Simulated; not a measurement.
## SrTiO₃: a changed input and its effect

System: SrTiO₃ (Pm-3m, 5 atoms in the cell).
Method of run A: DFT PBE, scalar-relativistic, plane waves, PAW, no spin polarisation.

The structure derives from an entry of the Crystallography Open Database. Text and figures count atoms from 1; the logs count them from 0 in places.

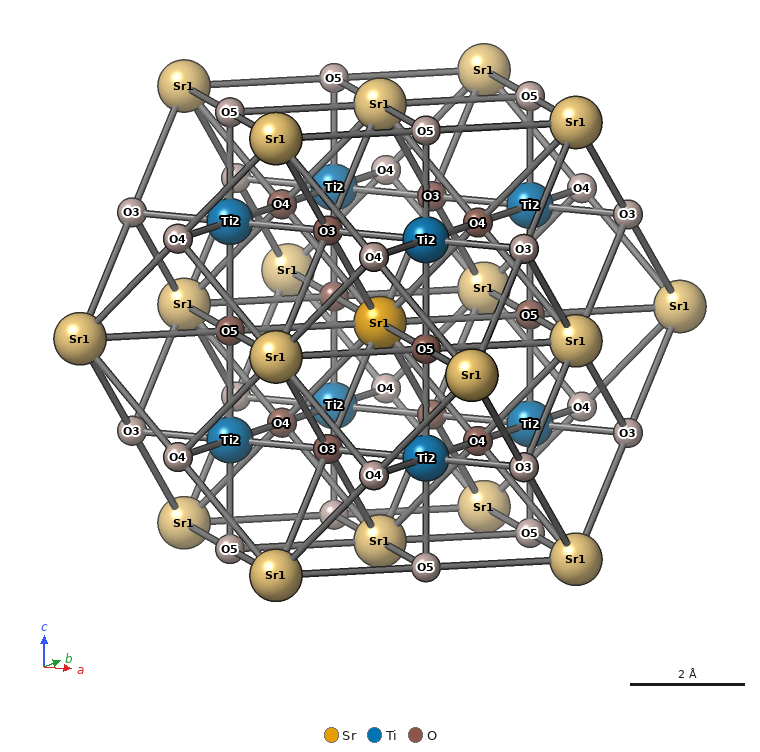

Fig. 1: The structure as given in the input (ball-and-stick view of the cell of the calculation, seen at an oblique angle; neighbours outside the cell are drawn fainter; atoms are numbered from 1 in the order of the input). An atom can appear more than once, as a periodic image.

**Input, run A**
```yaml
crystal:
  lattice:
    - [3.8966397416, 0.0, 0.0]
    - [0.0, 3.8966397416, 0.0]
    - [0.0, 0.0, 3.8966397416]
  atoms:
    - { symbol: Sr, position: [0.5, 0.5, 0.5] }
    - { symbol: Ti, position: [0.0, 0.0, 0.0] }
    - { symbol: O, position: [0.5, 0.0, 0.0] }
    - { symbol: O, position: [0.0, 0.5, 0.0] }
    - { symbol: O, position: [0.0, 0.0, 0.5] }
basis:
  ecutwfc: 420
kpoints:
  mp_grid: { grid: [8, 8, 8] }
hamiltonian:
  xc: pbe
scf:
  occupations: { method: gaussian, width: 0.02 }
output:
  forces: true
  stress: true
  eigenvalues: true
```

Command:
```bash
dft run input.yaml --threads 2 --pin off --max-ram 5120MiB --backend cpu --events-out ev --progress --plain --runs-dir out
```

Hardware: 2 threads of Intel Xeon @ 2.50GHz (Skylake/Cascade Lake), 189 GiB of memory available, shared host.

**Output, shortened to warnings, some set-up lines, iterations and results (run A)**
```
Basis set: ecut = 420 eV, 1189 PW (Γ), exchange–correlation on 54×54×54 points (8 copies of the dense FFT grid, shifted against one another)
Symmetry: 48 space group operations
k-points: 35 of 512
Initial density: superposition of atomic densities (neutral atoms: chi_scale 0, normalization atom), corrected by the library's trained network
[...]
SCF iter   1: F=—  HF=-7754.453454 eV  |F-HF|=—  |Δ(HF+E_count)|=         —  Δρ=2.06e-3  dr2=1.41e-3  ethr=1.77e-3  ⟨swp⟩=7.5  Hψ=4707  notcnv=0
SCF iter   2: F=—  HF=-7754.455729 eV  |F-HF|=—  |Δ(HF+E_count)|=   2.28e-3  Δρ=9.74e-4  dr2=2.30e-4  ethr=3.53e-6  ⟨swp⟩=3.3  Hψ=1982  notcnv=0  defer=20
SCF iter   3: F=—  HF=-7754.455852 eV  |F-HF|=—  |Δ(HF+E_count)|=   1.23e-4  Δρ=2.21e-4  dr2=1.96e-5  ethr=5.75e-7  ⟨swp⟩=2.4  Hψ=1179  notcnv=0  defer=23
SCF iter   4: F=—  HF=-7754.456476 eV  |F-HF|=—  |Δ(HF+E_count)|=   6.24e-4  Δρ=3.99e-5  dr2=1.30e-6  ethr=4.90e-8  ⟨swp⟩=2.0  Hψ=1483  notcnv=0  defer=23
SCF iter   5: F=—  HF=-7754.456476 eV  |F-HF|=—  |Δ(HF+E_count)|=   1.08e-7  Δρ=1.82e-5  dr2=3.57e-7  ethr=3.25e-9  ⟨swp⟩=2.1  Hψ=1245  notcnv=0  defer=23
SCF iter   6: F=-7754.456476 eV  HF=-7754.456476 eV  |F-HF|=1.57e-8  |Δ(HF+E_count)|=   6.75e-8  Δρ=4.30e-6  dr2=2.26e-8  ethr=2.50e-10  ⟨swp⟩=8.6  Hψ=4022  notcnv=0
SCF 1 converged in 6 iterations: F = -7754.456476 eV  dr2 = 2.26e-8
SCF converged after 6 iterations
Free energy (F): -7754.456476 eV
Harris-Foulkes:  -7754.456476 eV  (|F-HF|=1.57e-8)
Internal energy: -7754.456476 eV  (E = F + TS)
E sigma→0 (E₀):  -7754.456476 eV
Fermi energy:    11.034326 eV
--- Per-component energies (eV) ---
  E_band       = -201.099036
  E_kinetic    = 1049.322990
  E_local      = -2376.036808  (includes V_loc(G=0)·N_el)
  E_nonlocal   = 348.092170
  E_hartree    = 832.403764
  E_xc         = -496.880491
  E_vxc        = -572.813101  (∫ρ·V_xc dr)
  E_paw        = -4213.860193  (= ΣΔE_a)
  E_vpaw       = -314.476366  (= ΣTr[D̂ρ^β])
  E_aug_tail   = 0.007635  (compensation charges beyond the density's cutoff)
  E_ewald      = -2897.505543
  E_smearing   = -0.000000  (= −TS)
  E_closure    = -0.000000  (closes the sum)
  Σ components = -7754.456476   (vs F -7754.456476, Δ=0.00e0)
--- Forces (eV/Å), atoms counted from 1 ---
  atom   1  Sr    -0.00000000     0.00000000    -0.00000000
  atom   2  Ti     0.00000000     0.00000000     0.00000000
  atom   3  O      0.00000000    -0.00000000    -0.00000000
  atom   4  O      0.00000000    -0.00000000     0.00000000
  atom   5  O      0.00000000     0.00000000    -0.00000000
  max |Σ_I F_I| component: 1.63e-29 eV/Å
--- Stress (GPa, compression-positive) ---
        5.558124       0.000000       0.000000
        0.000000       5.558124       0.000000
        0.000000       0.000000       5.558124
  P = ⅓ Tr σ = 5.5581 GPa (55.581 kbar)
```

The input of run B differs as follows (lines with − go, lines with + come):
```diff
-    - [3.8966397416, 0.0, 0.0]
-    - [0.0, 3.8966397416, 0.0]
-    - [0.0, 0.0, 3.8966397416]
+    - [3.8560467923, 0.0, 0.0]
+    - [0.0, 3.8560467923, 0.0]
+    - [0.0, 0.0, 3.8560467923]
```

What does this change do to the results?

With the same functional and potentials, run B lies 19.9 meV per atom higher. The gap on the mesh goes from 1.90 to 1.96 eV. The pressure goes from 5.56 to 12.08 GPa. The volume per atom goes from 11.83 to 11.47 Å³. The cell is scaled evenly with the atoms at fixed fractional positions, so −ΔP/Δ ln V estimates the bulk modulus midway between the two volumes: about 210 GPa. The number of SCF iterations is the same. The plane waves at Γ go from 1189 to 1141.

**Output, shortened to warnings, some set-up lines, iterations and results (run B)**
```
Basis set: ecut = 420 eV, 1141 PW (Γ), exchange–correlation on 54×54×54 points (8 copies of the dense FFT grid, shifted against one another)
Symmetry: 48 space group operations
k-points: 35 of 512
Initial density: superposition of atomic densities (neutral atoms: chi_scale 0, normalization atom), corrected by the library's trained network
[...]
SCF iter   1: F=—  HF=-7754.353591 eV  |F-HF|=—  |Δ(HF+E_count)|=         —  Δρ=2.15e-3  dr2=1.44e-3  ethr=1.77e-3  ⟨swp⟩=7.6  Hψ=4700  notcnv=0
SCF iter   2: F=—  HF=-7754.356088 eV  |F-HF|=—  |Δ(HF+E_count)|=   2.50e-3  Δρ=1.01e-3  dr2=2.08e-4  ethr=3.60e-6  ⟨swp⟩=3.3  Hψ=2049  notcnv=0  defer=20
SCF iter   3: F=—  HF=-7754.356212 eV  |F-HF|=—  |Δ(HF+E_count)|=   1.24e-4  Δρ=2.89e-4  dr2=2.42e-5  ethr=5.21e-7  ⟨swp⟩=2.2  Hψ=1044  notcnv=0  defer=22
SCF iter   4: F=—  HF=-7754.356786 eV  |F-HF|=—  |Δ(HF+E_count)|=   5.75e-4  Δρ=3.96e-5  dr2=1.34e-6  ethr=6.05e-8  ⟨swp⟩=2.4  Hψ=1484  notcnv=0  defer=22
SCF iter   5: F=—  HF=-7754.356786 eV  |F-HF|=—  |Δ(HF+E_count)|=   1.10e-7  Δρ=1.87e-5  dr2=3.57e-7  ethr=3.36e-9  ⟨swp⟩=2.6  Hψ=1292  notcnv=0  defer=22
SCF iter   6: F=-7754.356786 eV  HF=-7754.356786 eV  |F-HF|=1.32e-8  |Δ(HF+E_count)|=   6.95e-8  Δρ=4.01e-6  dr2=1.93e-8  ethr=2.50e-10  ⟨swp⟩=8.7  Hψ=3945  notcnv=0
SCF 1 converged in 6 iterations: F = -7754.356786 eV  dr2 = 1.93e-8
SCF converged after 6 iterations
Free energy (F): -7754.356786 eV
Harris-Foulkes:  -7754.356786 eV  (|F-HF|=1.32e-8)
Internal energy: -7754.356786 eV  (E = F + TS)
E sigma→0 (E₀):  -7754.356786 eV
Fermi energy:    11.514248 eV
--- Per-component energies (eV) ---
  E_band       = -182.907146
  E_kinetic    = 1053.187659
  E_local      = -2336.198862  (includes V_loc(G=0)·N_el)
  E_nonlocal   = 348.405887
  E_hartree    = 820.502602
  E_xc         = -497.865512
  E_vxc        = -574.164109  (∫ρ·V_xc dr)
  E_paw        = -4214.388285  (= ΣΔE_a)
  E_vpaw       = -315.147453  (= ΣTr[D̂ρ^β])
  E_aug_tail   = 0.007568  (compensation charges beyond the density's cutoff)
  E_ewald      = -2928.007843
  E_smearing   = -0.000000  (= −TS)
  E_closure    = -0.000000  (closes the sum)
  Σ components = -7754.356786   (vs F -7754.356786, Δ=0.00e0)
--- Forces (eV/Å), atoms counted from 1 ---
  atom   1  Sr    -0.00000000     0.00000000    -0.00000000
  atom   2  Ti    -0.00000000     0.00000000     0.00000000
  atom   3  O      0.00000000    -0.00000000     0.00000000
  atom   4  O      0.00000000    -0.00000000     0.00000000
  atom   5  O      0.00000000    -0.00000000    -0.00000000
  max |Σ_I F_I| component: 8.25e-30 eV/Å
--- Stress (GPa, compression-positive) ---
       12.082949      -0.000000      -0.000000
        0.000000      12.082949       0.000000
        0.000000       0.000000      12.082949
  P = ⅓ Tr σ = 12.0829 GPa (120.829 kbar)
```

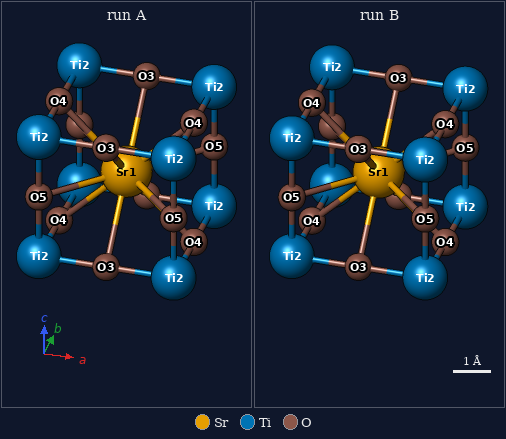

Fig. 2: The two input geometries at one scale (ball-and-stick view of the cell of the calculation, seen at an oblique angle). The atoms keep their places relative to the cell (all moves are under 0.005 Å). Cell: a = b = c 3.897 → 3.856 Å (−1.0 %). Volume −3.1 %. Among the contacts that change: Sr1–O3 2.755 → 2.727 Å, Ti2–O3 1.948 → 1.928 Å.

**The two runs side by side**

| quantity | run A | run B |
| --- | --- | --- |
| outcome | converged | converged |
| free energy per atom (eV) | −1550.8913 | −1550.8714 |
| gap on the mesh (eV) | 1.90 | 1.96 |
| pressure (GPa) | 5.56 | 12.08 |
| volume per atom (Å³) | 11.83 | 11.47 |
| largest force (eV/Å) | 0.000 | 0.000 |
| SCF iterations | 6 | 6 |
| irreducible k-points | 35 | 35 |
| plane waves at Γ | 1189 | 1141 |
| wall time (shared host) | 3.5 s | 3 s |

For run A: The cell is under a pressure of 5.6 GPa at this level, so it is not at its volume of zero pressure. For run B: The cell is under a pressure of 12.1 GPa at this level, so it is not at its volume of zero pressure.
